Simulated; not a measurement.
TeI: band-structure calculation

- system: TeI (8 atoms in the cell)
- method: DFT PBE, scalar-relativistic, plane waves, PAW, no spin polarisation

The structure derives from a Materials Project entry. Figures and captions count atoms from 1; the log counts them from 0 in places.

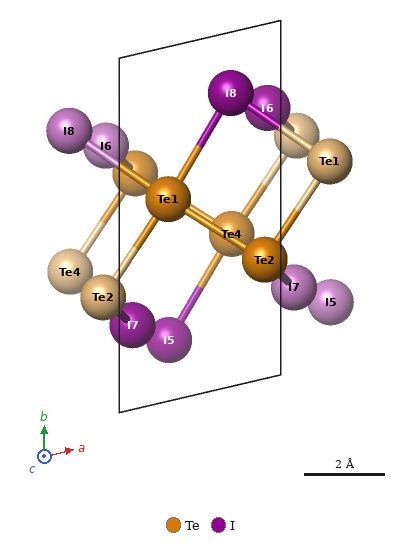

Fig. 1: The structure (ball-and-stick view of the cell of the calculation, along the c axis; neighbours outside the cell are drawn fainter; atoms are numbered from 1 in the order of the input).

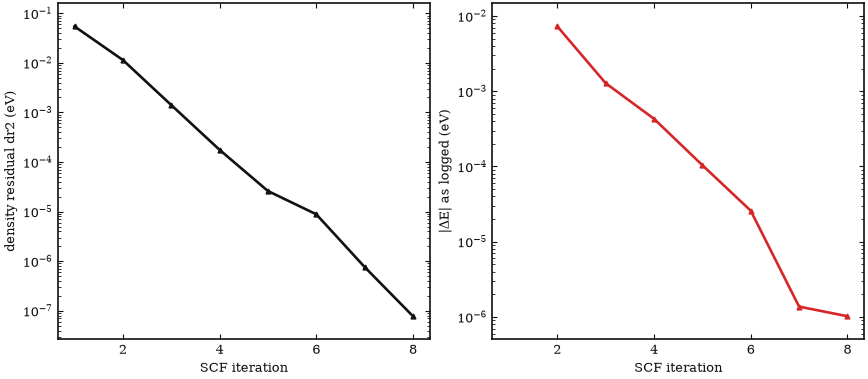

Fig. 2: Convergence of the self-consistent field: density residual dr2 and size of the energy change against the SCF iteration. The residual falls at every step.

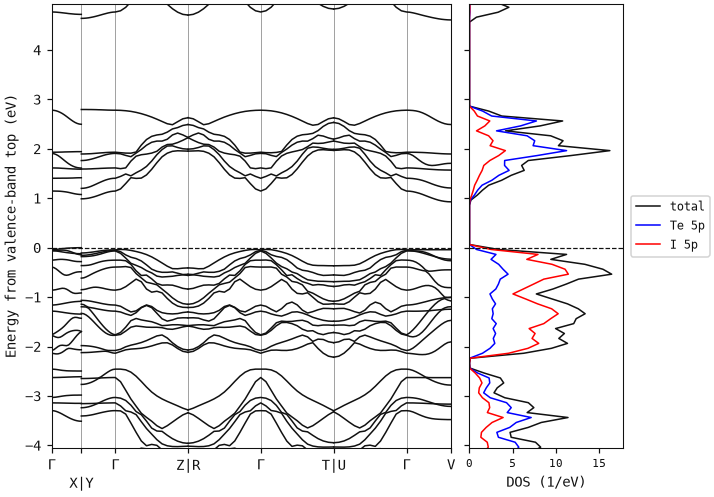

Fig. 3: Band structure along Γ–X|Y–Γ–Z|R–Γ–T|U–Γ–V and density of states (projected on Löwdin-orthogonalised atomic shells), with energies from the valence-band top. There is a gap of 0.93 eV on this path.

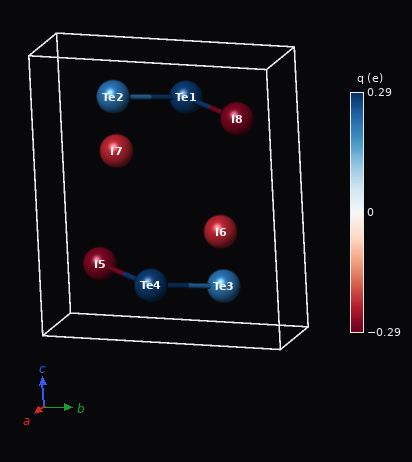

Fig. 4: Bader charges, as the colour of each atom (ball-and-stick view of the cell of the calculation, seen slightly off an axis; atoms are numbered from 1 in the order of the input). By element: Te +0.22 to +0.28 and I −0.27 to −0.22 e.

These pictures come from the run below.

### The input
```yaml
crystal:
  lattice:
    - [4.2771533097, 0.0019006564, 0.0010151408]
    - [2.1333740579, 8.7052385857, 0.1430486125]
    - [2.1357077756, 0.147727252, 10.000190438]
  atoms:
    - { symbol: Te, position: [0.3033328879, 0.5699474511, 0.823396182] }
    - { symbol: Te, position: [0.9008211484, 0.335636417, 0.8626178032] }
    - { symbol: Te, position: [0.0991788516, 0.664363583, 0.1373821968] }
    - { symbol: Te, position: [0.6966671121, 0.4300525489, 0.176603818] }
    - { symbol: I, position: [0.3090931817, 0.171949387, 0.2096852519] }
    - { symbol: I, position: [0.9177937776, 0.7620221066, 0.4024677203] }
    - { symbol: I, position: [0.0822062224, 0.2379778934, 0.5975322797] }
    - { symbol: I, position: [0.6909068183, 0.828050613, 0.7903147481] }
basis:
  ecutwfc: 420
kpoints:
  mp_grid: { grid: [8, 4, 4] }
  band_path:
    path:
      - [[0.0, 0.0, 0.0], [0.0, 0.0, -0.5]]
      - [[0.0, -0.5, 0.0], [0.0, 0.0, 0.0], [-0.5, 0.0, 0.0]]
      - [[-0.5, -0.5, -0.5], [0.0, 0.0, 0.0], [-0.5, -0.5, 0.0]]
      - [[-0.5, 0.0, -0.5], [0.0, 0.0, 0.0], [0.0, -0.5, -0.5]]
    npoints: 14
hamiltonian:
  xc: pbe
scf:
  occupations: { method: gaussian, width: 0.02 }
  n_extra_bands: 20
output:
  forces: true
  stress: true
  eigenvalues: true
  populations: true
  dos: { projected: true, de: 0.02, nscf_kmesh: { grid: [12, 6, 6] } }
  bader: true
```

Command:
```bash
dft run input.yaml --threads 2 --pin off --max-ram 5120MiB --backend cpu --events-out ev --progress --plain --runs-dir out
```

### Output
```
scf.n_extra_bands = 20 over 66 filled bands (N_el = 132.0): the run solves 86 bands
Engine: dft, aarch64-unknown-linux-gnu
Pseudopotentials: kind: paw
Pseudopotential: Te, paw, valence charge 16, recommended cutoff 420 eV (normal), Te.paw
Pseudopotential: I, paw, valence charge 17, recommended cutoff 420 eV (normal), I.paw
Functional definition: PBE
  parameter kappa = 0.804
  parameter beta = 0.06672455060314922
  exchange = pbe_x(kappa = kappa, mu = beta*pi^2/3)
  correlation = pbe_c(beta = beta)
Crystal: 8 atoms, lattice volume = 372.195 Å³
Basis set: ecut = 420 eV, 7239 PW (Γ), exchange–correlation on 60×120×144 points (8 copies of the dense FFT grid, shifted against one another)
Bands: 86, of which v1, the nominal top of the filled ones, is band 66 counted from 1 (65 counted from 0)
Symmetry: 2 space group operations
Space group: P-1 (ITA 2), of the structure as read, at distance tolerance 7.2e-5 Å
k-points: 68 of 128
Non-local potential: Te, projectors of the file, l = 0: 2, l = 1: 2, l = 2: 2, l = 3: 2
Non-local potential: I, projectors of the file, l = 0: 2, l = 1: 2, l = 2: 2, l = 3: 2
PAW form: soft (Blöchl's): semilocal exchange-correlation on the pseudo side does not see the compensation charge
PAW one-centre angular grid: Te, 590 points (default); XC on 64 Gauss nodes
PAW one-centre angular grid: I, 590 points (default); XC on 64 Gauss nodes
Initial density: superposition of atomic densities (neutral atoms: chi_scale 0, normalization atom), corrected by the library's trained network
Initial wavefunctions: pseudopotential atomic-orbital guess
Functional: x = pbe(κ = 0.804, μ = 0.2195149727645171), c = pbe(β = 0.06672455060314922)
SCF iter   1: F=—  HF=-57972.185847 eV  |F-HF|=—  |Δ(HF+E_count)|=         —  Δρ=2.19e-3  dr2=5.43e-2  ethr=1.77e-3  ⟨swp⟩=8.8  Hψ=27700  notcnv=0  defer=245
preconditioner: auto → Resta (q_TF=auto, 2.295 Å⁻¹)  ε∞=2.8  [insulator: Δε(μ)=0.957 eV  Ē_g=10.260 eV  σ=0.020 eV  W_gap=1.00  n_scr=76 (ndim 8)  ℏωp=13.9 eV  f_vac=0.215  D(μ)=0.00/eV (n_scr^D=0)  ε∞_Penn≈2.8]
SCF iter   2: F=—  HF=-57972.178572 eV  |F-HF|=—  |Δ(HF+E_count)|=   7.28e-3  Δρ=1.07e-3  dr2=1.14e-2  ethr=4.12e-5  ⟨swp⟩=3.0  Hψ=10675  notcnv=0  defer=952
SCF iter   3: F=—  HF=-57972.177295 eV  |F-HF|=—  |Δ(HF+E_count)|=   1.28e-3  Δρ=5.36e-4  dr2=1.41e-3  ethr=8.66e-6  ⟨swp⟩=2.0  Hψ=6155  notcnv=0  defer=952
SCF iter   4: F=—  HF=-57972.177726 eV  |F-HF|=—  |Δ(HF+E_count)|=   4.30e-4  Δρ=1.79e-4  dr2=1.76e-4  ethr=1.07e-6  ⟨swp⟩=2.0  Hψ=6764  notcnv=0  defer=952
SCF iter   5: F=—  HF=-57972.177830 eV  |F-HF|=—  |Δ(HF+E_count)|=   1.04e-4  Δρ=6.30e-5  dr2=2.60e-5  ethr=1.33e-7  ⟨swp⟩=2.1  Hψ=7387  notcnv=0  defer=952
SCF iter   6: F=—  HF=-57972.177856 eV  |F-HF|=—  |Δ(HF+E_count)|=   2.58e-5  Δρ=2.58e-5  dr2=8.82e-6  ethr=1.97e-8  ⟨swp⟩=2.0  Hψ=8704  notcnv=0  defer=952
SCF iter   7: F=—  HF=-57972.177857 eV  |F-HF|=—  |Δ(HF+E_count)|=   1.37e-6  Δρ=9.68e-6  dr2=7.62e-7  ethr=6.68e-9  ⟨swp⟩=2.2  Hψ=6543  notcnv=0  defer=952
SCF iter   8: F=-57972.177858 eV  HF=-57972.177858 eV  |F-HF|=5.37e-8  |Δ(HF+E_count)|=   1.02e-6  Δρ=2.99e-6  dr2=7.76e-8  ethr=7.58e-11  ⟨swp⟩=13.2  Hψ=34199  notcnv=0
SCF 1 converged in 8 iterations: F = -57972.177858 eV  dr2 = 7.76e-8
  greatest PAW one-centre occupation: 0.999 electrons in one spin orbital (limit 2), on the I atom at site 6 (counted from 0), in its partial waves of l = 2
NSCF: frozen V_eff on 102 k-points
NSCF: frozen V_eff on 220 k-points
SCF converged after 8 iterations
Free energy (F): -57972.177858 eV
Harris-Foulkes:  -57972.177858 eV  (|F-HF|=5.37e-8)
Internal energy: -57972.177858 eV  (E = F + TS)
E sigma→0 (E₀):  -57972.177858 eV
Fermi energy:    4.552534 eV
--- Per-component energies (eV) ---
  E_band       = -2951.150467
  E_kinetic    = 1470.396846
  E_local      = -16707.126692  (includes V_loc(G=0)·N_el)
  E_nonlocal   = -1607.693409
  E_hartree    = 8997.549934
  E_xc         = -1005.196360
  E_vxc        = -924.587199  (∫ρ·V_xc dr)
  E_paw        = -37909.135119  (= ΣΔE_a)
  E_vpaw       = -3177.239443  (= ΣTr[D̂ρ^β])
  E_aug_tail   = -0.000808  (compensation charges beyond the density's cutoff)
  E_ewald      = -11210.972250
  E_smearing   = -0.000000  (= −TS)
  E_closure    = -0.000000  (closes the sum)
  Σ components = -57972.177858   (vs F -57972.177858, Δ=0.00e0)
--- Forces (eV/Å), atoms counted from 1 ---
  atom   1  Te     0.00010647     0.00022296    -0.00030384
  atom   2  Te    -0.00001079    -0.00021276    -0.00071115
  atom   3  Te     0.00001079     0.00021276     0.00071115
  atom   4  Te    -0.00010647    -0.00022296     0.00030384
  atom   5  I      0.00007589     0.00045676    -0.00057889
  atom   6  I      0.00004977    -0.00033024    -0.00069263
  atom   7  I     -0.00004977     0.00033024     0.00069263
  atom   8  I     -0.00007589    -0.00045676     0.00057889
  max |Σ_I F_I| component: 0.00e0 eV/Å
--- Stress (GPa, compression-positive) ---
       -0.003856       0.000134       0.000114
        0.000134       0.022358       0.006481
        0.000114       0.006481      -0.001965
  P = ⅓ Tr σ = 0.0055 GPa (0.055 kbar)
--- Band table (eV; the first three rows and the last of 68) ---
  k-point 0: bands = ["-40.2302", "-40.2302", "-40.2300", "-40.2300", "-40.1237", "-40.1237", "-40.1113", "-40.1113", "-40.0806", "-40.0806", "-40.0054", "-40.0054", "-39.9213", "-39.9213", "-39.9207", "-39.9207", "-39.6825", "-39.6825", "-39.6824", "-39.6824", "-33.0182", "-33.0163", "-33.0076", "-33.0075", "-32.9954", "-32.9953", "-32.9821", "-32.9811", "-32.9614", "-32.9609", "-32.8542", "-32.8540", "-32.8419", "-32.8416", "-32.7485", "-32.7484", "-32.7440", "-32.7438", "-32.6640", "-32.6615", "-8.9419", "-8.4416", "-7.9892", "-7.7852", "-7.1488", "-6.7509", "-5.3736", "-4.7561", "-0.0968", "0.7916", "0.9483", "1.0584", "1.4618", "1.6314", "1.9538", "2.0088", "2.3168", "2.3253", "2.8046", "2.9279", "3.2297", "3.6961", "3.8366", "4.0226", "4.0346", "4.0437", "5.2343", "5.4937", "5.7022", "5.9961", "6.0204", "6.8700", "8.8573", "9.1412", "9.6433", "10.2525", "10.4817", "10.7295", "11.0721", "11.1616", "11.1913", "11.3463", "11.6701", "11.7939", "12.3110", "12.6414"]
  k-point 1: bands = ["-40.2302", "-40.2302", "-40.2300", "-40.2300", "-40.1237", "-40.1237", "-40.1113", "-40.1113", "-40.0806", "-40.0806", "-40.0054", "-40.0054", "-39.9213", "-39.9213", "-39.9207", "-39.9207", "-39.6825", "-39.6825", "-39.6824", "-39.6824", "-33.0182", "-33.0163", "-33.0076", "-33.0075", "-32.9954", "-32.9953", "-32.9821", "-32.9811", "-32.9614", "-32.9609", "-32.8542", "-32.8540", "-32.8419", "-32.8416", "-32.7485", "-32.7484", "-32.7440", "-32.7438", "-32.6640", "-32.6615", "-8.9269", "-8.4724", "-7.9626", "-7.8179", "-7.0965", "-6.7837", "-5.3614", "-4.7574", "-0.1822", "0.6741", "0.9436", "1.0960", "1.4696", "1.5988", "2.0335", "2.1063", "2.3591", "2.5489", "2.7693", "2.9709", "3.2498", "3.5305", "3.8452", "3.9898", "4.0318", "4.0771", "5.2155", "5.4959", "5.6895", "5.8191", "6.0264", "6.7445", "8.8310", "9.2885", "9.7697", "10.2026", "10.4002", "10.7638", "11.0116", "11.1552", "11.2398", "11.4385", "11.6878", "12.0555", "12.3416", "12.6174"]
  k-point 2: bands = ["-40.2302", "-40.2302", "-40.2300", "-40.2300", "-40.1237", "-40.1237", "-40.1113", "-40.1113", "-40.0806", "-40.0806", "-40.0054", "-40.0054", "-39.9213", "-39.9213", "-39.9207", "-39.9207", "-39.6825", "-39.6825", "-39.6824", "-39.6824", "-33.0182", "-33.0163", "-33.0076", "-33.0075", "-32.9954", "-32.9953", "-32.9822", "-32.9811", "-32.9614", "-32.9609", "-32.8542", "-32.8540", "-32.8419", "-32.8416", "-32.7485", "-32.7484", "-32.7440", "-32.7438", "-32.6640", "-32.6615", "-8.9102", "-8.5042", "-7.9038", "-7.8827", "-7.0296", "-6.8318", "-5.3490", "-4.7588", "-0.2570", "0.5773", "0.9390", "1.1065", "1.4772", "1.5939", "2.0222", "2.3917", "2.3924", "2.6606", "2.7451", "3.0029", "3.1729", "3.6016", "3.8070", "3.9456", "3.9669", "4.0884", "5.1644", "5.5037", "5.6775", "5.6997", "6.0319", "6.5860", "8.8093", "9.4176", "9.8486", "10.1612", "10.4730", "10.9538", "11.0413", "11.1276", "11.2526", "11.5509", "11.5703", "12.0702", "12.1107", "12.3554"]
  k-point 67: bands = ["-40.2301", "-40.2301", "-40.2298", "-40.2298", "-40.1237", "-40.1237", "-40.1114", "-40.1114", "-40.0805", "-40.0805", "-40.0053", "-40.0053", "-39.9213", "-39.9213", "-39.9208", "-39.9208", "-39.6824", "-39.6824", "-39.6822", "-39.6821", "-33.0310", "-33.0310", "-32.9916", "-32.9916", "-32.9879", "-32.9879", "-32.9761", "-32.9761", "-32.9561", "-32.9561", "-32.8629", "-32.8629", "-32.8554", "-32.8554", "-32.7483", "-32.7483", "-32.7441", "-32.7441", "-32.6591", "-32.6591", "-7.9748", "-7.9315", "-7.5978", "-7.5402", "-6.8599", "-6.8525", "-6.0081", "-5.9911", "-0.4755", "-0.3982", "0.0729", "0.1302", "0.7492", "0.8057", "1.9712", "2.0174", "2.5033", "2.5112", "2.6685", "2.7877", "2.8789", "2.9422", "3.2501", "3.5286", "3.5504", "3.6799", "6.0422", "6.0814", "6.3141", "6.3192", "6.5809", "6.7185", "8.7950", "9.2670", "10.4503", "10.5155", "10.6169", "10.9507", "11.1792", "11.4662", "11.5116", "11.7309", "12.0569", "12.2522", "12.5870", "12.6610"]
--- Löwdin populations: 8 sites ---
  site symbol       q [e]
     0     Te     15.7556
     1     Te     15.7384
     2     Te     15.7384
     3     Te     15.7556
     4      I     17.1769
     5      I     17.1515
     6      I     17.1515
     7      I     17.1769
  spilling = 0.002691 (of n_electrons = 132.000000)
--- Bader charges: 8 sites ---
  site symbol  charge [e]  shift [e]
     0     Te      0.2780     0.0000
     1     Te      0.2160     0.0000
     2     Te      0.2160     0.0000
     3     Te      0.2780     0.0000
     4      I     -0.2740     0.0000
     5      I     -0.2200     0.0000
     6      I     -0.2200     0.0000
     7      I     -0.2740     0.0000
  estimated error of the sums over rays = 2.4e-4 e
```

### File bader_charges.tsv
```
# site	symbol	x_ang	y_ang	z_ang	partial_charge_e	electrons	volume_ang3	relative_density_drop	shared_charge_e	partial_wave_shift_e
# quadrature_error_electrons = 2.4e-4
0	Te	4.2718	5.0837	8.3160	0.27805	51.72195	34.00	-	0.27805	0.00000
1	Te	6.4113	3.0509	8.6753	0.21603	51.78397	37.18	-	0.21603	0.00000
2	Te	2.1349	5.8039	1.4690	0.21604	51.78396	37.18	-	0.21604	0.00000
3	Te	4.2744	3.7711	1.8283	0.27804	51.72196	34.00	-	0.27804	0.00000
4	I	2.1367	1.5284	2.1218	-0.27403	53.27403	51.74	-	-0.27403	0.00000
5	I	6.4108	6.6948	4.1347	-0.22004	53.22004	55.31	-	-0.22004	0.00000
6	I	2.1355	2.1601	6.0096	-0.22003	53.22003	55.31	-	-0.22003	0.00000
7	I	6.4095	7.3264	8.0225	-0.27404	53.27404	51.74	-	-0.27404	0.00000
```

### File populations.tsv
```
# site	symbol	l	j	q
# orbitals = lowdin
# n_electrons = 132.000000
# spilling = 0.002691
0	Te	0_5S	-	1.977140
0	Te	1_5P	-	3.778716
0	Te	2_4D	-	9.999745
1	Te	0_5S	-	1.934180
1	Te	1_5P	-	3.804847
1	Te	2_4D	-	9.999349
2	Te	0_5S	-	1.934180
2	Te	1_5P	-	3.804847
2	Te	2_4D	-	9.999349
3	Te	0_5S	-	1.977140
3	Te	1_5P	-	3.778716
3	Te	2_4D	-	9.999745
4	I	0_5S	-	1.974153
4	I	1_5P	-	5.203004
4	I	2_4D	-	9.999774
5	I	0_5S	-	1.971355
5	I	1_5P	-	5.180397
5	I	2_4D	-	9.999714
6	I	0_5S	-	1.971355
6	I	1_5P	-	5.180397
6	I	2_4D	-	9.999714
7	I	0_5S	-	1.974153
7	I	1_5P	-	5.203004
7	I	2_4D	-	9.999774
```

### Summary

| quantity | value |
| --- | --- |
| outcome | converged |
| space group (tolerance 0.01 Å) | C2/m (12) |
| electrons treated | 132 |
| free energy | −57972.1779 eV |
| Fermi energy | 4.553 eV |
| gap on the k-point mesh | 0.93 eV |
| gap on the band path | 0.93 eV |
| pressure | 0.01 GPa |
| largest force (length of the vector) | 0.001 eV/Å |
| hardware | 2 threads of Arm Neoverse V1, 24 GiB of memory available, shared host |
| wall time | 5.9 min (CPU time 12 min) |
| peak memory | 3.6 GiB |

Spin-orbit coupling is left out, which matters for I and Te.
